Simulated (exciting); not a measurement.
**Energy of LiPdH along an even scaling of the cell**

System: LiPdH (P4/mmm, 3 atoms in the cell).
Method: Kohn-Sham DFT of a periodic cell, PBEsol, all-electron LAPW+lo, shipped species files, no spin polarisation (exciting sodium).

The 7 runs differ only in the geometry, by an even scaling of the cell at fixed fractional positions. The structure derives from a Materials Project entry.

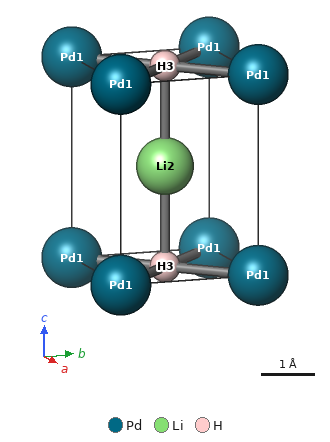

Figure 1. The structure of run 4 (ball-and-stick view of the cell of the calculation, seen slightly off an axis; atoms are numbered from 1 in the order of the input). An atom can appear more than once, as a periodic image.

## Input of run 4
```
<input>
  <title>LiHPd</title>
  <structure speciespath="./" tshift="false">
    <crystal scale="1">
      <basevect>5.252430835517 0.000000000000 0.000000000000</basevect>
      <basevect>0.000000000000 5.252430835517 0.000000000000</basevect>
      <basevect>0.000000000000 0.000000000000 7.378086866850</basevect>
    </crystal>
    <species speciesfile="Pd.xml" rmt="2.3">
      <atom coord="0.000000000000 0.000000000000 0.000000000000"/>
    </species>
    <species speciesfile="Li.xml" rmt="1.7">
      <atom coord="0.500000000000 0.500000000000 0.500000000000"/>
    </species>
    <species speciesfile="H.xml" rmt="1.1">
      <atom coord="0.500000000000 0.500000000000 0.000000000000"/>
    </species>
  </structure>
  <groundstate do="fromscratch" ngridk="10 10 7" rgkmax="5" gmaxvr="14" lmaxapw="10" lmaxmat="10" lmaxvr="8" xctype="GGA_PBE_SOL" stype="Fermi Dirac" swidth="0.00183747" nempty="16" ValenceRelativity="zora" epsengy="1e-05" epspot="1e-05" maxscl="60" tforce="true" outputlevel="normal"/>
  <properties>
    <chargedensityplot>
      <plot3d>
        <box grid="14 14 20">
          <origin coord="0 0 0"/>
          <point coord="1 0 0"/>
          <point coord="0 1 0"/>
          <point coord="0 0 1"/>
        </box>
      </plot3d>
    </chargedensityplot>
    <elfplot>
      <plot3d>
        <box grid="14 14 20">
          <origin coord="0 0 0"/>
          <point coord="1 0 0"/>
          <point coord="0 1 0"/>
          <point coord="0 0 1"/>
        </box>
      </plot3d>
    </elfplot>
    <exccplot>
      <plot3d>
        <box grid="14 14 20">
          <origin coord="0 0 0"/>
          <point coord="1 0 0"/>
          <point coord="0 1 0"/>
          <point coord="0 0 1"/>
        </box>
      </plot3d>
    </exccplot>
  </properties>
</input>
```

Command:
```bash
OMP_NUM_THREADS=1 exciting_smp
```

Run 3 has the same physical settings and fractional positions; its lattice vectors (Å) are:
```
   2.760812    0.000000    0.000000
   0.000000    2.760812    0.000000
   0.000000    0.000000    3.878111
```

## Results, with one run withheld

| run | volume per atom (Å³) | free energy per atom, from the lowest run given (meV) |
| --- | --- | --- |
| 1 | 9.451 | 5.97 |
| 2 | 9.652 | 1.00 |
| 3 | 9.853 | ? |
| 4 | 10.054 | 0.00 |
| 5 | 10.255 | 2.67 |
| 6 | 10.456 | 7.87 |
| 7 | 10.657 | 14.99 |

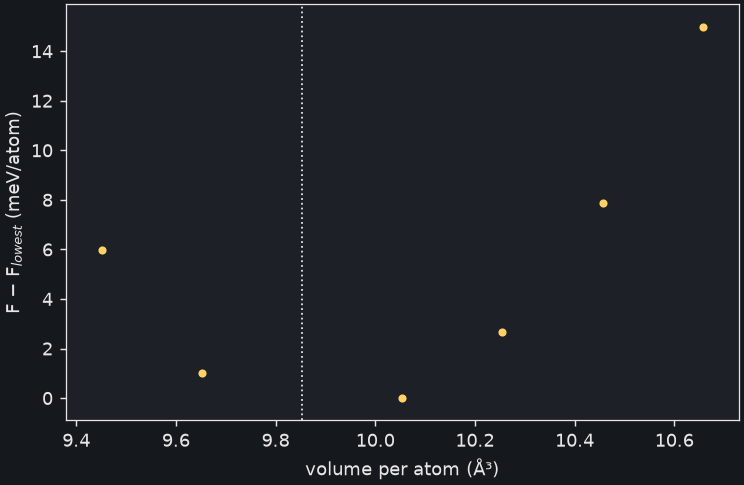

Figure 2. Free energy per atom of the runs given; the dotted line marks run 3.

What should run 3 give?

A cubic polynomial in V^(−2/3) (the Birch–Murnaghan form), fitted to the 6 runs given, misses them by at most 0.19 meV per atom. With x = V^(−2/3) − 0.21441 Å⁻², it reads F = −0.015056 − 724.05 x + 1.4706e+05 x² − 53195 x³ (meV per atom). At run 3 it gives −0.83 meV per atom, and the run itself gives −1.06. The fit has its minimum at 9.901 Å³ per atom, where V d²F/dV² gives 99.2 GPa. Cell shape and fractional positions are held, so this is the stiffness under even scaling; the relaxed bulk modulus wasn't computed.

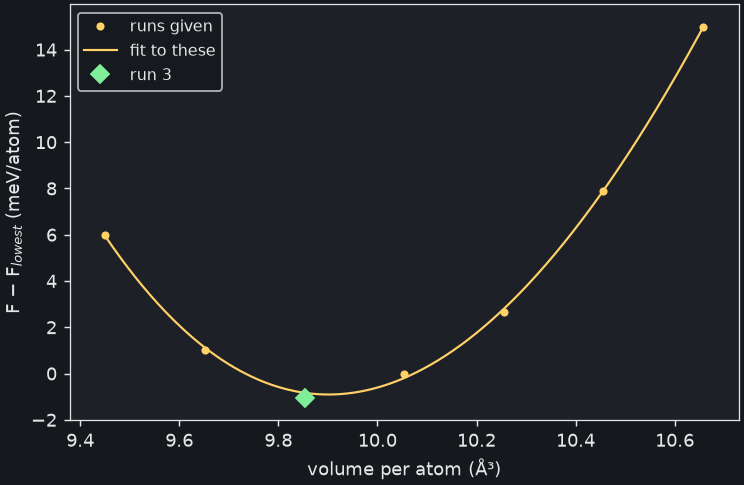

Figure 3. The fit and the withheld run.

## Some lines of the output (run 3)
```
[...]
 DOS at Fermi energy (states/Ha/cell)       :        14.32658197
 Absolute change in total energy   (target) :  0.113339E-04  ( 0.100000E-04)
 Total energy                               :     -5052.70451126
 Fermi energy                               :         0.24485165
 DOS at Fermi energy (states/Ha/cell)       :        14.32657044
 Absolute change in total energy   (target) :  0.297951E-04  ( 0.100000E-04)
 Total energy                               :     -5052.70451113
 DOS at Fermi energy (states/Ha/cell)       :        14.32656948
 Absolute change in total energy   (target) :  0.124181E-06  ( 0.100000E-04)
 Total energy                               :     -5052.70450877
 DOS at Fermi energy (states/Ha/cell)       :        14.32656924
 Absolute change in total energy   (target) :  0.236557E-05  ( 0.100000E-04)
 Total energy                               :     -5052.70450923
 DOS at Fermi energy (states/Ha/cell)       :        14.32656898
```

Wall time of the runs with 3 atoms in the input: PBEsol equation of state (6 runs), 5 to 9.7 min each; PBEsol single point, 7.8 min. They ran on one thread of Arm Neoverse V2. This isn't a like-for-like benchmark. The hosts were shared with other jobs.
